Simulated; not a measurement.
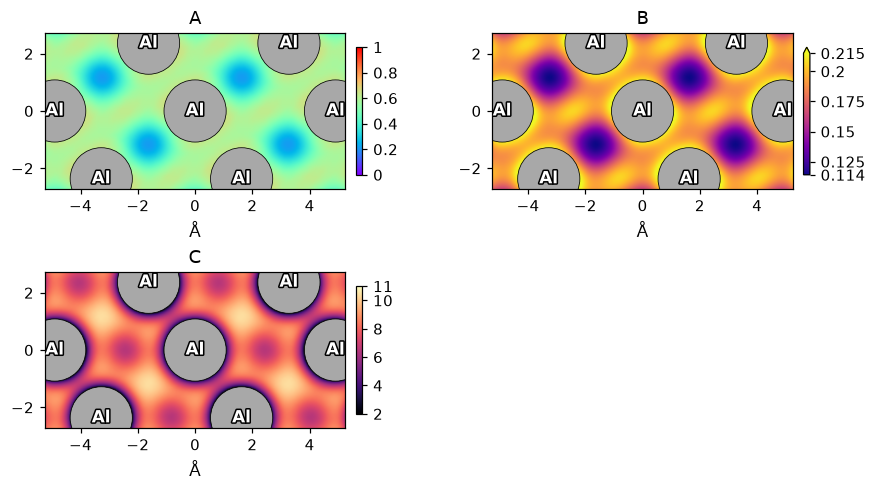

Al: 3 fields on the (010) plane of the calculation cell, with unlabelled colour scales. Grey discs cover the atomic cores.

Space group C2/m; a cell that goes back to a database of computed crystals (as listed there, or changed since), not necessarily the ambient phase.

Theory: DFT PBE, scalar-relativistic, plane waves, PAW.

> The panels show electron localisation function, electrostatic potential energy of an electron and valence pseudo-density in some order. Assign them.

Panel A: electron localisation function. Panel B: valence pseudo-density. Panel C: electrostatic potential energy of an electron (low next to the atoms, rising into the space between them). From the grid: Al–Al (2.87 Å): ρ at the midpoint is about 0.2 e/Å³; the ELF peaks at about 0.60 between the atoms.

Cost: the PBE cell relaxation behind this (6 atoms in its input) took 1.9 min of wall time on one thread of AMD EPYC 7R43 (Zen 3), with a peak memory of 0.54 GiB. The host was shared, so the time is rough. The program was a development build.
